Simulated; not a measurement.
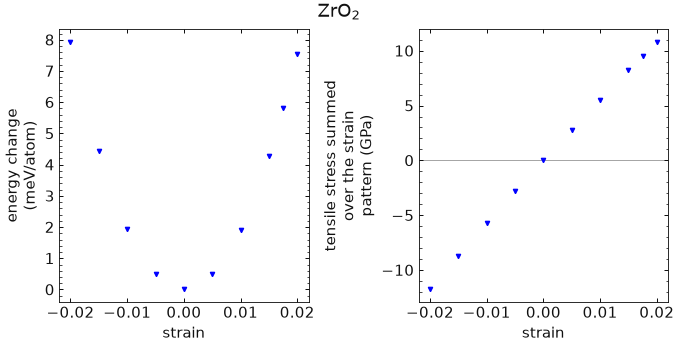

The figure shows the energy change and tensile stress summed over the strain pattern against strain for ZrO₂, space group Fm-3m (No. 225).

Starting cell:
```yaml
crystal:
  lattice:
    - [0.00000, 2.54472, 2.54472]
    - [2.54472, 0.00000, 2.54472]
    - [2.54472, 2.54472, 0.00000]
  atoms:
    - { symbol: Zr, position: [0.00000, 0.00000, 0.00000] }
    - { symbol: O, position: [0.25000, 0.25000, 0.25000] }
    - { symbol: O, position: [0.75000, 0.75000, 0.75000] }
```

Calculation: homogeneous strain of a crystal along one Voigt pattern with engineering shear, fractional coordinates fixed, by plane-wave density functional theory with PAW datasets, free energies less that of the undisturbed cell; scalar-relativistic. Level: r2SCAN, no spin polarisation.

| setting | value |
| --- | --- |
| wave cutoff | 500 eV |
| k mesh | 8×8×8 |
| occupations | Gaussian |
| smearing width | 0.05 eV |
| k shift | (0, 0, 0) (mesh steps) |
| start | relaxed |
| strain pattern | (0, 0, 1, 0, 0, 0) (xx yy zz yz xz xy with engineering shear) |

Does the undistorted structure sit at the bottom of the curve?

Yes: the energy rises on both sides of the starting structure, which is therefore a minimum along this path.

What does the tensile stress summed over the strain pattern do across the range?

It rises from −11.8 GPa at strain −0.0200 to 10.8 GPa at 0.0200, and changes sign near 0.0000.

Which elastic constant follows from the slope of the stress, and how large is it?

The slope of stress against strain at the start, which at zero pressure is the clamped-ion constant C33, is 564 GPa.

What does the calculation give for the second derivative of tensile stress?

−2440 GPa.

What does the calculation give for the tensile stress at start?

0.016 GPa.

Run times: 10 of the runs behind this (r2SCAN single point; inputs of 3 atoms) took 3.2 to 12 s of wall time each (median 9.1 s), on 1 to 2 threads of Intel Xeon at 2.5 GHz (Skylake/Cascade Lake). Launch command of the longest: `dft run input.yaml --threads 1 --pin off --max-ram 2560MiB --backend cpu --events-out ev --progress --plain --runs-dir out`. The hosts were shared, and the program was a development build.
